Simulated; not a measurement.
```
Ta N
1.0
     2.95018    0.00000    0.00000
    -1.47509    2.55493    0.00000
     0.00000    0.00000    2.89777
Ta N
1 1
Cartesian
  0.0000 1.7033 1.4489
  0.0000 0.0000 0.0000
```

Space group P-6m2.

Theory: DFT PBE, scalar-relativistic, plane waves, PAW.

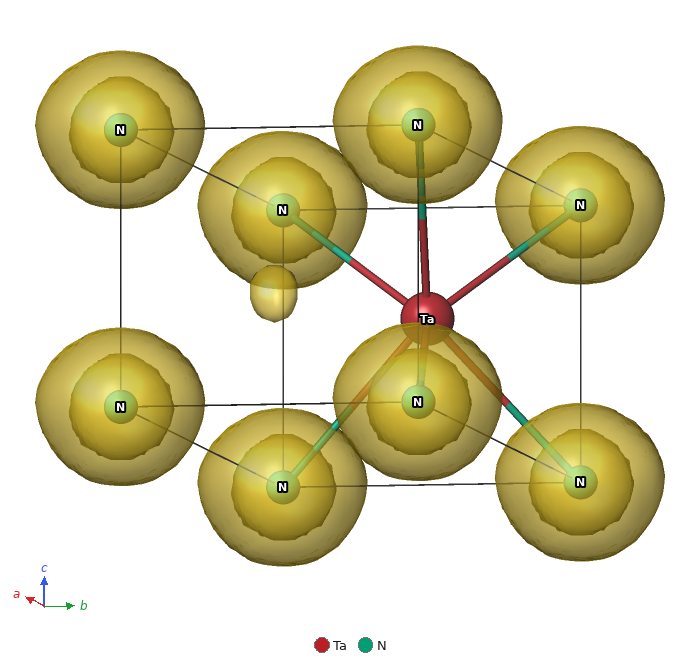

TaN. Isosurface of the ELF at 0.75 (yellow), seen at an oblique angle. Core shells and regions of very low density are left out. Sticks mark near contacts.

### Describe the localisation domains.

The ELF exceeds this value in one region wrapped around N (its valence shell) and one pocket between the atoms, centred on no nucleus (multi-centre or interstitial), counted in one cell of 2 atoms. Regions shared between cells count once. Profiles from the grid: Ta–N (2.24 Å): the ELF peaks at about 0.80 in the valence shell of N, 0.7 Å from its nucleus, and is about 0.20 at the midpoint: no shared electron pair shows on this line. Ta–Ta (2.90 Å): the ELF is about 0.25 at the midpoint; no localised pair shows between them.

### Metal or insulator at this level of theory?

It has no gap at the Fermi level in this calculation; for some compounds with open d or f shells that is a failure of the functional, or of the magnetic order tried, and not a property.

A run of the PBE cell relaxation behind this (2 atoms in its input) needed 87 s on one thread of Arm Neoverse V1. The command was `dft run input.yaml --threads 1 --pin off --max-ram 2560MiB --backend cpu --events-out ev --progress --plain --runs-dir out`. The host was shared with other jobs. The program was a development build.
